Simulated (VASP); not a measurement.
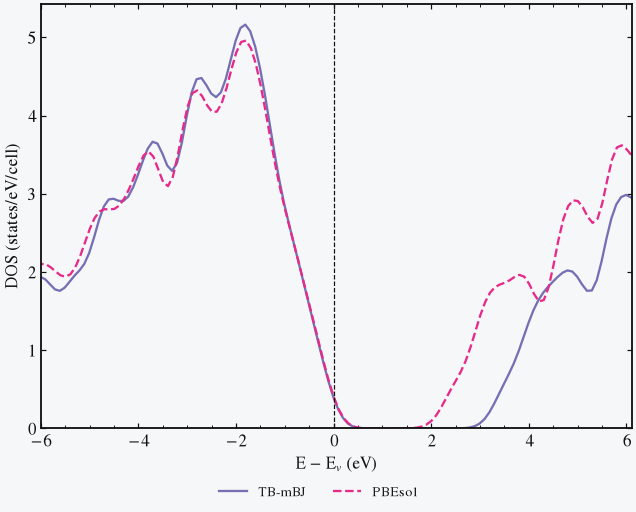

Total densities of states of SiC, space group P6_3mc (No. 186), 8 atoms in the cell (a = 3.079 Å, c = 10.080 Å (hexagonal axes)), by two methods on the same cell. The DOS curves are built from the levels of the k mesh with Gaussians 0.55 eV wide, which also blur the band edges; ripples of that width can come from the mesh. Each is counted from its own valence-band top.

### How do the methods compare?

TB-mBJ gives a gap of 3.18 eV and PBEsol gives a gap of 2.11 eV.

Settings. TB-mBJ: VASP PAW PBE potentials, release 64 (Si, C), no spin polarisation, no spin-orbit coupling, 12×12×3 k mesh, 520 eV cutoff, Gaussian smearing of 0.03 eV (VASP 6.6.1). PBEsol: VASP PAW PBE potentials, release 64 (Si, C), no spin polarisation, no spin-orbit coupling, 12×12×3 k mesh, 520 eV cutoff, Gaussian smearing of 0.03 eV (VASP).

Gaps are the smallest over all k points computed. The PAW data sets were made with another functional. The cell was relaxed beforehand with PBEsol. LDA, GGA and most meta-GGA functionals understate gaps. TB-mBJ: this is a model potential built to give gaps, with no total energy.

Wall time of the runs with 8 atoms in the input: PBEsol band structure, 64 s; TB-mBJ band structure, 2.1 min. They ran on 2 MPI ranks of Intel Xeon 6975P-C (Granite Rapids). Launch command: `mpirun -np 2 vasp_std > vasp.out`. The times give a sense of scale, and aren't a controlled comparison. The hosts were shared with other jobs, which can slow a run.
